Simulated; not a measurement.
# HfN: a changed input and its effect

System: HfN (2 atoms in the cell).
Method of run 1: DFT PBE, scalar-relativistic, plane waves, PAW, no spin polarisation.

The structure derives from an entry of the Crystallography Open Database. Text and figures count atoms from 1; the logs count them from 0 in places.

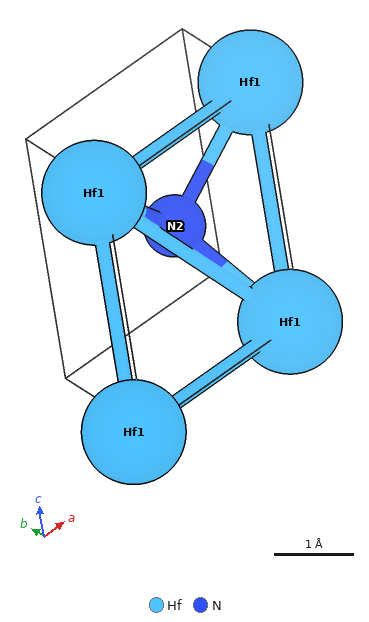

The input geometry (ball-and-stick view of the cell of the calculation, seen slightly off an axis; atoms are numbered from 1 in the order of the input). An atom can appear more than once, as a periodic image.

## Input file, run 1
```yaml
crystal:
  lattice:
    - [0.0, 2.2738965916, 2.2738965916]
    - [2.2738965916, 0.0, 2.2738965916]
    - [2.2738965916, 2.2738965916, 0.0]
  atoms:
    - { symbol: Hf, position: [-0.0319368637, 0.0845999308, -0.0156752758] }
    - { symbol: "N", position: [0.5319368637, 0.4154000692, 0.5156752758] }
basis:
  ecutwfc: 420
kpoints:
  mp_grid: { grid: [12, 12, 12] }
hamiltonian:
  xc: pbe
scf:
  occupations: { method: gaussian, width: 0.15 }
output:
  forces: true
  stress: true
  eigenvalues: true
```

Launched with:
```bash
dft run input.yaml --threads 2 --pin off --max-ram 5120MiB --backend cpu --events-out ev --progress --plain --runs-dir out
```

Hardware: 2 threads of Arm Neoverse V2, 24 GiB of memory available, shared host.

## Output, shortened to warnings, some set-up lines, iterations and results (run 1)
```
Basis set: ecut = 420 eV, 459 PW (Γ), exchange–correlation on 48×48×48 points (8 copies of the dense FFT grid, shifted against one another)
Symmetry: 1 space group operations
k-points: 868 of 1728 (time reversal used)
Initial density: superposition of atomic densities (neutral atoms: chi_scale 0, normalization atom), corrected by the library's trained network
[...]
SCF iter   1: F=—  HF=-16107.642874 eV  |F-HF|=—  |Δ(HF+E_count)|=         —  Δρ=4.39e-3  dr2=2.66e-3  ethr=1.77e-3  ⟨swp⟩=4.9  Hψ=74327  notcnv=0
SCF iter   2: F=—  HF=-16107.642640 eV  |F-HF|=—  |Δ(HF+E_count)|=   2.34e-4  Δρ=2.47e-3  dr2=9.43e-4  ethr=8.59e-6  ⟨swp⟩=1.7  Hψ=28071  notcnv=0
SCF iter   3: F=—  HF=-16107.642692 eV  |F-HF|=—  |Δ(HF+E_count)|=   5.26e-5  Δρ=7.08e-4  dr2=1.18e-4  ethr=3.04e-6  ⟨swp⟩=2.7  Hψ=26471  notcnv=0
SCF iter   4: F=—  HF=-16107.642695 eV  |F-HF|=—  |Δ(HF+E_count)|=   2.39e-6  Δρ=2.67e-4  dr2=1.63e-5  ethr=3.80e-7  ⟨swp⟩=2.0  Hψ=26982  notcnv=0
SCF iter   5: F=—  HF=-16107.642676 eV  |F-HF|=—  |Δ(HF+E_count)|=   1.88e-5  Δρ=1.38e-4  dr2=3.46e-6  ethr=5.27e-8  ⟨swp⟩=2.1  Hψ=30961  notcnv=0
SCF iter   6: F=—  HF=-16107.642675 eV  |F-HF|=—  |Δ(HF+E_count)|=   8.77e-7  Δρ=4.70e-5  dr2=4.17e-7  ethr=1.12e-8  ⟨swp⟩=2.4  Hψ=31263  notcnv=0
SCF iter   7: F=-16107.642675 eV  HF=-16107.642675 eV  |F-HF|=6.86e-10  |Δ(HF+E_count)|=   8.32e-8  Δρ=9.50e-6  dr2=1.87e-8  ethr=3.23e-10  ⟨swp⟩=6.9  Hψ=89097  notcnv=0
SCF 1 converged in 7 iterations: F = -16107.642675 eV  dr2 = 1.87e-8
SCF converged after 7 iterations
Free energy (F): -16107.642675 eV
Harris-Foulkes:  -16107.642675 eV  (|F-HF|=6.86e-10)
Internal energy: -16107.633977 eV  (E = F + TS)
E sigma→0 (E₀):  -16107.638326 eV
Entropy (-TS):   -0.008698 eV (-4.349 meV/atom)
Fermi energy:    23.309479 eV
--- Per-component energies (eV) ---
  E_band       = 169.489113
  E_kinetic    = 561.949814
  E_local      = -4845.574029  (includes V_loc(G=0)·N_el)
  E_nonlocal   = -1197.295620
  E_hartree    = 2297.739437
  E_xc         = -362.816945
  E_vxc        = -346.331413  (∫ρ·V_xc dr)
  E_paw        = -7056.249677  (= ΣΔE_a)
  E_vpaw       = 1401.263011  (= ΣTr[D̂ρ^β])
  E_aug_tail   = 0.000098  (compensation charges beyond the density's cutoff)
  E_ewald      = -5505.387055
  E_smearing   = -0.008698  (= −TS)
  E_closure    = -0.000000  (closes the sum)
  Σ components = -16107.642675   (vs F -16107.642675, Δ=0.00e0)
--- Forces (eV/Å), atoms counted from 1 ---
  atom   1  Hf    -3.26988804     1.87739231    -2.17644288
  atom   2  N      3.26979264    -1.87731149     2.17635964
  max |Σ_I F_I| component: 9.54e-5 eV/Å
--- Stress (GPa, compression-positive) ---
       33.742640       3.553818      -4.236295
        3.553818      16.083044       2.016730
       -4.236295       2.016730      19.367876
  P = ⅓ Tr σ = 23.0645 GPa (230.645 kbar)
```

For run 2 the input was changed thus:
```diff
-    - [0.0, 2.2738965916, 2.2738965916]
-    - [2.2738965916, 0.0, 2.2738965916]
-    - [2.2738965916, 2.2738965916, 0.0]
+    - [-2.927e-07, 2.2738604617, 2.2737192075]
+    - [2.2734329403, -7.3913e-06, 2.2737263061]
+    - [2.2734230625, 2.2738576824, 2.4865e-06]
-    - { symbol: Hf, position: [-0.0319368637, 0.0845999308, -0.0156752758] }
-    - { symbol: "N", position: [0.5319368637, 0.4154000692, 0.5156752758] }
+    - { symbol: Hf, position: [-3.9251e-06, 1.34648e-05, -6.5074e-06] }
+    - { symbol: "N", position: [0.5000039251, 0.4999865352, 0.5000065074] }
+  dispersion: d3bj
```

What does this change do to the results?

The total energies belong to different models, so their difference says nothing on which is more stable or more accurate. The pressure goes from 23.06 to −5.40 GPa. The largest force goes from 4.354 to 0.001 eV/Å. The SCF takes 6 iterations against 7.

## Output, shortened to warnings, some set-up lines, iterations and results (run 2)
```
Warning: at least one further symmetry operation maps every atom of the structure, as the run holds it, onto an atom to within 1.65e-5 (fractional), and is not used: to satisfy it, and what else the atoms miss by up to 2.00e-5, twice crystal.symmetry.tolerance (1.0e-5), an atom would have to move by the tolerance or more, and atoms are only ever moved by less. The run uses 1 unitary operations. …
Basis set: ecut = 420 eV, 459 PW (Γ), exchange–correlation on 48×48×48 points (8 copies of the dense FFT grid, shifted against one another)
Symmetry: 1 space group operations
k-points: 868 of 1728 (time reversal used)
Initial density: superposition of atomic densities (neutral atoms: chi_scale 0, normalization atom), corrected by the library's trained network
[...]
SCF iter   1: F=—  HF=-16109.457274 eV  |F-HF|=—  |Δ(HF+E_count)|=         —  Δρ=5.44e-3  dr2=8.67e-3  ethr=1.77e-3  ⟨swp⟩=4.7  Hψ=70862  notcnv=0
SCF iter   2: F=—  HF=-16109.455115 eV  |F-HF|=—  |Δ(HF+E_count)|=   2.16e-3  Δρ=1.32e-3  dr2=4.26e-4  ethr=2.80e-5  ⟨swp⟩=1.8  Hψ=26150  notcnv=0
SCF iter   3: F=—  HF=-16109.454982 eV  |F-HF|=—  |Δ(HF+E_count)|=   1.33e-4  Δρ=7.28e-4  dr2=8.60e-5  ethr=1.37e-6  ⟨swp⟩=2.3  Hψ=26476  notcnv=0
SCF iter   4: F=—  HF=-16109.454965 eV  |F-HF|=—  |Δ(HF+E_count)|=   1.71e-5  Δρ=3.48e-4  dr2=1.19e-5  ethr=2.77e-7  ⟨swp⟩=2.0  Hψ=30552  notcnv=0
SCF iter   5: F=—  HF=-16109.454953 eV  |F-HF|=—  |Δ(HF+E_count)|=   1.19e-5  Δρ=7.58e-5  dr2=5.89e-7  ethr=3.83e-8  ⟨swp⟩=3.3  Hψ=36618  notcnv=0
SCF iter   6: F=-16109.454953 eV  HF=-16109.454953 eV  |F-HF|=1.88e-8  |Δ(HF+E_count)|=   1.67e-7  Δρ=7.60e-6  dr2=6.57e-9  ethr=3.23e-10  ⟨swp⟩=6.8  Hψ=87584  notcnv=0
SCF 1 converged in 6 iterations: F = -16109.454953 eV  dr2 = 6.57e-9
SCF converged after 6 iterations
Free energy (F): -16109.454953 eV
Harris-Foulkes:  -16109.454953 eV  (|F-HF|=1.88e-8)
Internal energy: -16109.451150 eV  (E = F + TS)
E sigma→0 (E₀):  -16109.453052 eV
Entropy (-TS):   -0.003803 eV (-1.901 meV/atom)
Fermi energy:    23.442828 eV
--- Per-component energies (eV) ---
  E_band       = 166.886039
  E_kinetic    = 555.768183
  E_local      = -4774.596022  (includes V_loc(G=0)·N_el)
  E_nonlocal   = -1198.620729
  E_hartree    = 2261.881966
  E_xc         = -361.367064
  E_vxc        = -344.482087  (∫ρ·V_xc dr)
  E_paw        = -7054.442685  (= ΣΔE_a)
  E_vpaw       = 1405.051480  (= ΣTr[D̂ρ^β])
  E_aug_tail   = 0.000097  (compensation charges beyond the density's cutoff)
  E_ewald      = -5537.317835
  E_disp       = -0.757061  (pairwise vdW)
  E_smearing   = -0.003803  (= −TS)
  E_closure    = 0.000000  (closes the sum)
  Σ components = -16109.454953   (vs F -16109.454953, Δ=0.00e0)
--- Forces (eV/Å), atoms counted from 1 ---
  atom   1  Hf    -0.00035112     0.00052533    -0.00048072
  atom   2  N      0.00035112    -0.00052544     0.00048078
  max |Σ_I F_I| component: 1.16e-7 eV/Å
--- Stress (GPa, compression-positive) ---
       -5.348569       0.000576      -0.000553
        0.000576      -5.443333       0.000268
       -0.000553       0.000268      -5.412655
  P = ⅓ Tr σ = -5.4015 GPa (-54.015 kbar)
```

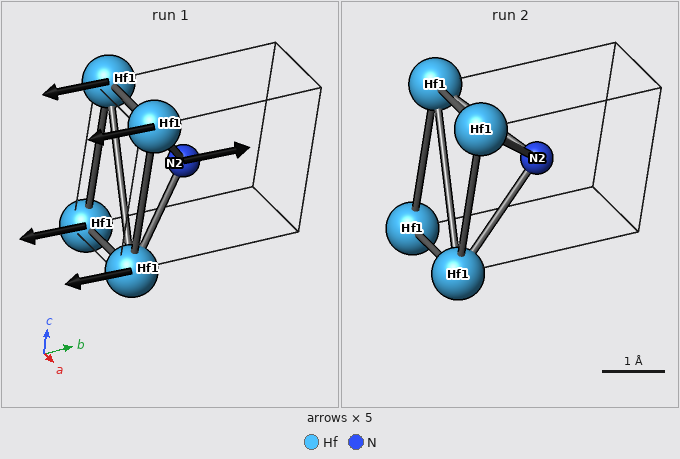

The two input geometries at one scale (ball-and-stick view of the cell of the calculation, seen slightly off an axis). The black arrows on the first give the shifts of the atoms relative to the cell, with their mean removed, magnified 5 times. The largest moves relative to the cell, 0.22 Å, are those of Hf1 and N2. Largest moves by element: Hf 0.22 Å, N 0.22 Å. (The mean shift of all atoms is removed.) The drawn cell changes at constant volume: a stays at 3.216 Å, b = c 3.216 → 3.215 Å (0.0 %). Among the contacts that change: Hf1–N2 2.607 → 2.273 Å.

## The two runs side by side

| quantity | run 1 | run 2 |
| --- | --- | --- |
| outcome | converged | converged |
| free energy per atom (eV) | −8053.8213 | −8054.7275 |
| energy per atom, smearing taken to zero (eV) | −8053.8192 | −8054.7265 |
| gap on the mesh (eV) | 0.00 | 0.00 |
| pressure (GPa) | 23.06 | −5.40 |
| largest force (eV/Å) | 4.354 | 0.001 |
| SCF iterations | 7 | 6 |
| irreducible k-points | 868 | 868 |
| plane waves at Γ | 459 | 459 |
| wall time (shared host) | 16 s | 15 s |

For both runs: Spin–orbit coupling is left out, which matters for Hf. The cell holds an odd number of electrons but the run has no spin polarisation. For run 2: The cell is under a tension of 5.4 GPa at this level, so it is not at its volume of zero pressure.
